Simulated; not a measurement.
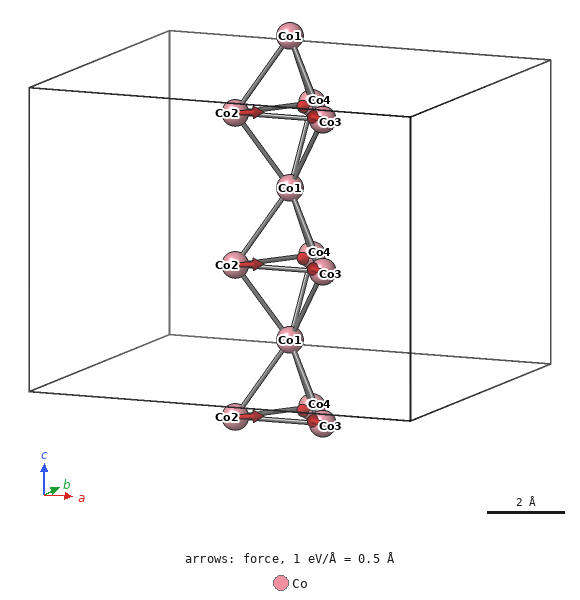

Starting geometry of a wire of composition Co with the computed forces as red arrows. Style: ball-and-stick. Shown: the 2 repeat of the cell, with the vacuum cut short, slightly off an axis.

Case: wire along [0 0 1], 4 atoms a period.

The calculation used an electronic-structure code, DFT PBE, scalar-relativistic, plane waves, PAW.

The input:
```yaml
crystal:
  lattice:
    - [11.5, 0.0, 0.0]
    - [0.0, 11.5, 0.0]
    - [0.0, 0.0, 4.0330685337]
  atoms:
    - { symbol: Co, position: [0.5, 0.4687004778, 0.25], spin: 1.86 }
    - { symbol: Co, position: [0.3915752747, 0.4061014335, 0.75], spin: 1.86 }
    - { symbol: Co, position: [0.6084247253, 0.4061014335, 0.75], spin: 1.86 }
    - { symbol: Co, position: [0.5, 0.5938985665, 0.75], spin: 1.86 }
basis:
  ecutwfc: 420
kpoints:
  mp_grid: { grid: [1, 1, 8] }
hamiltonian:
  xc: pbe
scf:
  occupations: { method: gaussian, width: 0.05 }
output:
  forces: true
  stress: true
  eigenvalues: true
  populations: true
  write_density: true
  write_potential: true
  elf: true
  volumetric_format: npy
magnetization:
  spin_polarized: true
relax:
  adjacent_minimum: "off"
  f_tol: 0.02
  max_steps: 45
  cell: { fix: [a, b, alpha, beta, gamma], stress_tol: 0.03 }
```

Run as
```bash
dft run input.yaml --threads 4 --pin off --max-ram 9216MiB --backend cpu --events-out ev --progress --plain --runs-dir out
```

> Is this structure relaxed? If not, where do the atoms go?

It isn't relaxed: the largest force vector, on Co4, is 1.81 eV/Å. The final displacements have little in common with the starting forces (cosine between the two patterns −0.05). The energy falls by 2.910 eV per cell of the calculation in 14 accepted moves (15 points after the start). The largest force component goes from 1.8 to 0.0052 eV/Å. The SCF was repeated once at an unchanged geometry on a basis and grid sized afresh for the cell, which shifted the energy by 10.8 meV per cell of the calculation at most. The atom that moves furthest relative to the structure's centre is Co1 (0.93 Å). Along the periodic axis the drawn cell goes c 8.066 → 4.771 Å (−40.9 %). Some distances before and after: Co1–Co1 4.033 → 2.385 Å, Co2–Co3 2.494 → 3.711 Å, Co2–Co4 2.494 → 2.289 Å, Co1–Co2 2.478 → 2.342 Å. New near contacts form: Co1–Co1 (4.03 → 2.39 Å), Co2–Co2 (4.03 → 2.39 Å), Co3–Co3 (4.03 → 2.39 Å), Co4–Co4 (4.03 → 2.39 Å). Near contacts open: Co2–Co3 (2.49 → 3.71 Å). Among the angles between lasting bonds that change: Co2–Co1–Co4 146.2° → 87.5°, Co4–Co1–Co4 108.9° → 58.5°, Co2–Co4–Co3 60.0° → 108.3°. The run took 3.6 min on 4 threads of Intel(R) Xeon(R) Platinum 8259CL CPU @ 2.50GHz (Skylake/Cascade Lake), on a shared host, peak memory 1 GiB.

Limits of the set-up: the k-point mesh may be coarse for a cell with partly filled bands.
